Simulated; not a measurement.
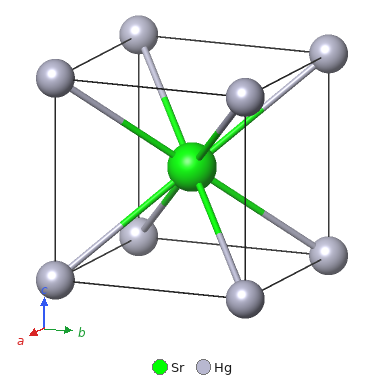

System: SrHg, space group Pm-3m (No. 221). The picture shows the conventional cell.

Structure:
```yaml
crystal:
  lattice:
    - [3.95500, 0.00000, 0.00000]
    - [0.00000, 3.95500, 0.00000]
    - [0.00000, 0.00000, 3.95500]
  atoms:
    - { symbol: Sr, position: [0.50000, 0.50000, 0.50000] }
    - { symbol: Hg, position: [0.00000, 0.00000, 0.00000] }
```

Method: periodic Kohn-Sham DFT of a crystal at fixed atoms, scaled to the stated factor times the given cell; pressure positive in compression, energy less spherical unpolarised free atoms. Level: PBE, no spin-orbit coupling.

```tsv
setting	value
method	all-electron LAPW
relativity	scalar
k mesh	8×8×8
occupations	Fermi–Dirac
smearing width	0.08 eV
basis error target	1 (meV/atom)
nucleus	Gaussian
```

V(given) is 30.93 Å³/atom.

Describe the result: the energy less free atoms and pressure against V/V(given). The V/V(given) takes the values 0.941, 0.970, 1.000, 1.030, 1.060.

A third-order Birch–Murnaghan fit gives V0 = 32.28 Å³/atom, B0 = 27.6 GPa and B′ = 5.0. The energy less free atoms is −1.4032 eV/atom at V/V(given) 0.941 and −1.4359 eV/atom at 1.060; the lowest computed point is at V/V(given) 1.030 (−1.4361 eV/atom). The pressure falls from 3.709 GPa at V/V(given) 0.941 to −0.402 GPa at 1.060, and changes sign near 1.045.

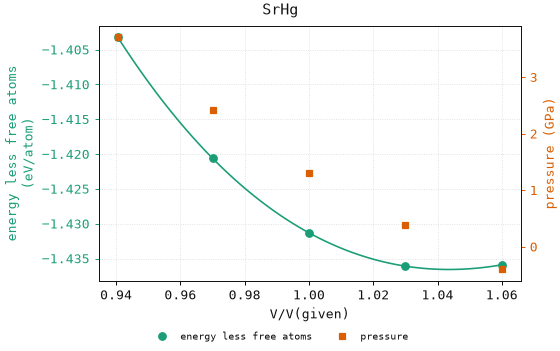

Keep in mind: no spin-orbit coupling on heavy atoms.

Cost: 5 timed runs behind this (inputs of 2 atoms) took 6.4 to 11 s of wall time each (median 6.7 s), on one thread (processor not recorded). The program was a development build.
